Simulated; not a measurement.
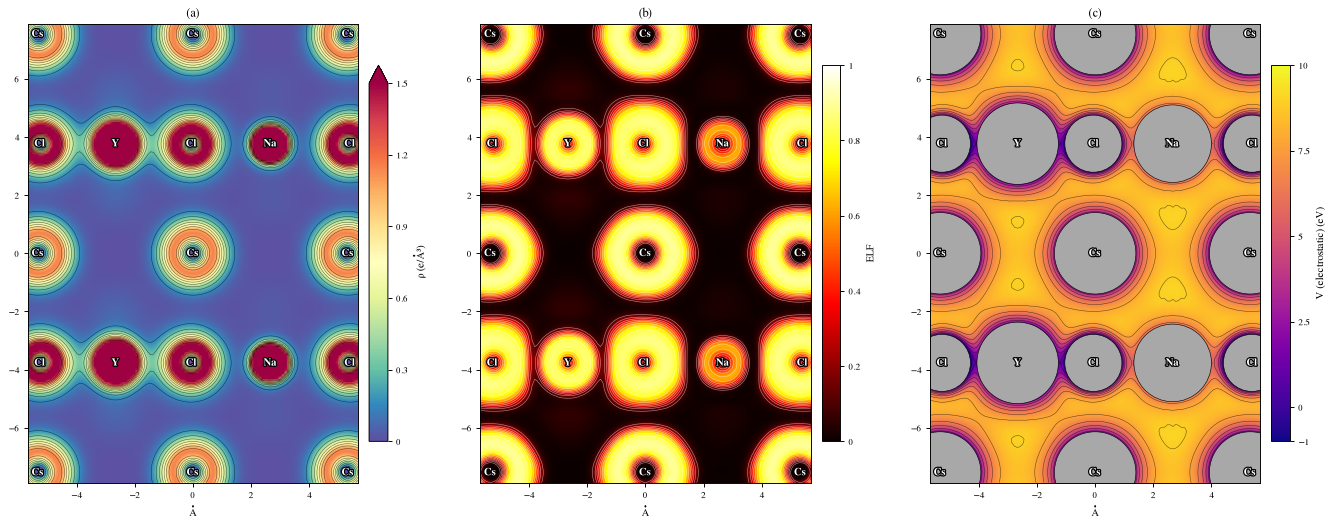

Cs2NaYCl6. (a) valence charge density (pseudo); (b) electron localisation function; (c) electrostatic potential (local pseudopotential plus Hartree) felt by an electron on the (011) plane of the conventional cell. Grey discs cover the atomic cores in the potential map.

Space group Fm-3m; a structure from a database of computed crystals, not necessarily the ambient phase.

Method: DFT PBEsol, scalar-relativistic, plane waves, PAW.

In a PAW calculation such maps are meaningful between the atoms, not at the nuclei.

What does the map show?

Answer. The plane passes through Cs, Na, Y and Cl nuclei.
Y–Cl (2.60 Å): ρ is about 0.35 e/Å³ halfway; the ELF peaks at about 0.85 in the valence shell of Cl, 0.7 Å from its nucleus, and is about 0.25 at the midpoint: a largely ionic contact.
Na–Cl (2.73 Å): ρ is about 0.15 e/Å³ halfway; the ELF peaks at about 0.90 in the valence shell of Cl, 0.8 Å from its nucleus, and is about 0.40 at the midpoint (an ionic contact with no shared pair).
Cs–Cl (3.77 Å): ρ at the midpoint is about 0.04 e/Å³; the ELF is about 0 at the midpoint: a largely ionic contact.
Between the atoms the lowest density in this plane is 0.006 e/Å³.
The features right at Cs, Na and Y lie inside the PAW spheres, where the map follows smoothed inner orbitals and isn't to be read closely.
Outside the cores the potential energy rises away from the atoms and is highest about 2.0 Å from the nearest atoms; its zero is arbitrary.

The PBEsol cell relaxation behind this (10 atoms in its input) took 9.1 s (wall time) on 8 threads of Arm Neoverse V1, with a peak memory of 1.1 GiB. Launch command: `dft run input.yaml --threads 8 --pin off --max-ram 14336MiB --backend cpu --events-out ev --progress --plain --runs-dir out`. The host was shared with other jobs. The program was a development build.
